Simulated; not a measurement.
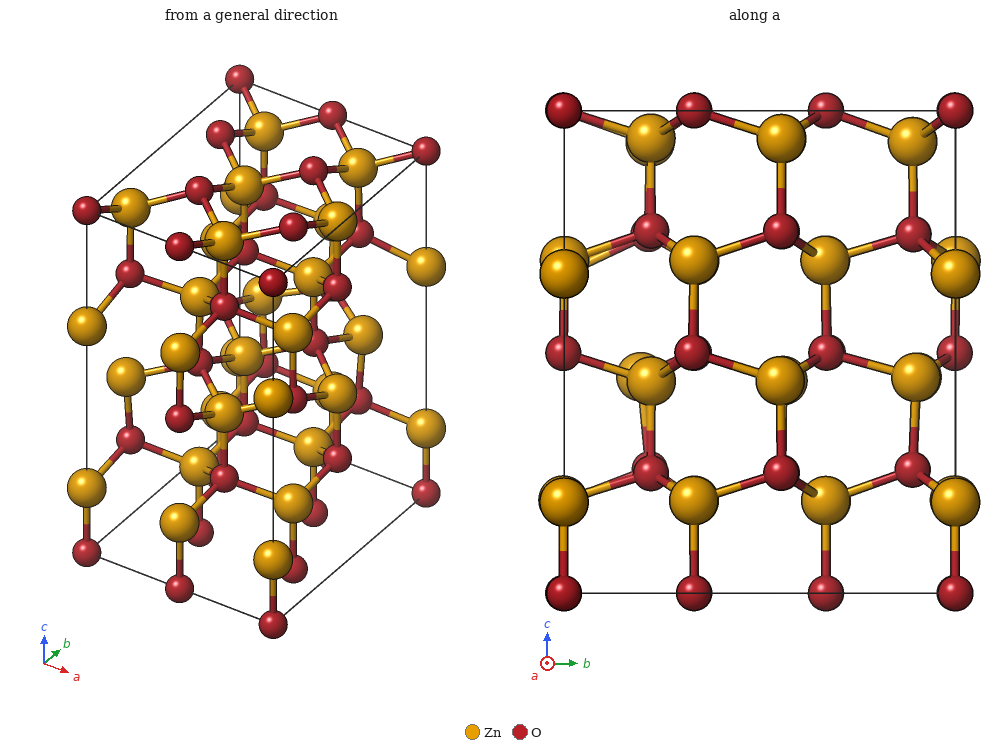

The image is a ball-and-stick drawing of a crystal, viewed from a general direction and along the a axis. The wireframe shows the cell (the run's own, in a reduced setting).

Cell parameters: a = 6.50 Å, b = 8.60 Å, c = 10.41 Å, α = 90.00°, β = 90.00°, γ = 100.89°.

A stick is drawn for O–Zn up to 2.44 Å (cut-off distances).

The composition is Zn24O23.

> Describe the environment of the O atoms.

Four Zn in a distorted tetrahedral arrangement at about 2.0 Å.

> What extended units do the bonds make?

The bonds build a three-dimensional framework.

Its origin is a measured structure from the Crystallography Open Database, repeated into a supercell with a point defect put in. The atoms were relaxed in a fixed cell with DFT, PBE, plane-wave PAW, scalar-relativistic.

Run time: the run behind this (47 atoms in its input) needed 4 min of wall time on 4 threads of Intel Xeon 6975P-C (Granite Rapids), with a peak memory of 4.4 GiB. The host was shared with other jobs. The program was a development build.
